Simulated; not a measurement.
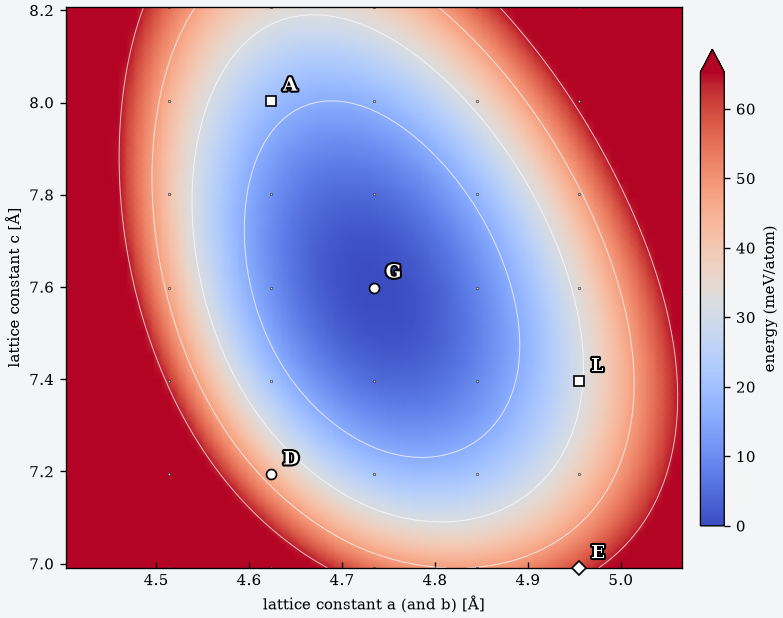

CaMg₂Bi₂ (P-3m1, No. 164; 5 atoms in the cell). 
- The energy is mapped over the lattice constants a and c of the conventional cell.
- Coordinates scanned: (1) lattice constant a (and b); (2) lattice constant c.
- Nothing is relaxed (fractional coordinates fixed).
- The scan uses a 7 × 7 grid.
- Energies: meV/atom, counted from the lowest grid point.
- The band gap closes in part of the range.
- Computed with an electronic-structure code, DFT PBEsol, scalar-relativistic, plane waves, PAW. Settings: cutoff 520 eV, k-mesh 9×9×6 in the order of the run's cell vectors, fermi-dirac smearing 0.2 eV, no spin polarisation.

In the figure: a smooth colour map with a few white contour lines, dots at the grid points, one colour for all values above the top of the scale, lettered points. Between grid points the surface is interpolated.

> Is L the lowest point of the computed grid?

No. L lies 31 meV/atom above the lowest grid point, which is at lattice constant a (and b) = 4.734 Å, lattice constant c = 7.599 Å.

> What kind of point is each of D, G, L: minimum, saddle, maximum or slope?

D: on a slope; G: minimum; L: on a slope. (In these two coordinates alone; a stationary point may lie a little off the grid point.)

> Rank the lettered points by energy, lowest first.

G (0 meV/atom), A (20 meV/atom), L (31 meV/atom), D (44 meV/atom), E (60 meV/atom).

The run behind this (5 atoms in its input) took 16 min of wall time on one thread of Arm Neoverse V2. Command: `dft run input.yaml --threads 1 --pin off --max-ram 2048MiB --backend cpu --events-out ev --progress --plain --runs-dir out`. The host was shared with other jobs. The program was a development build.
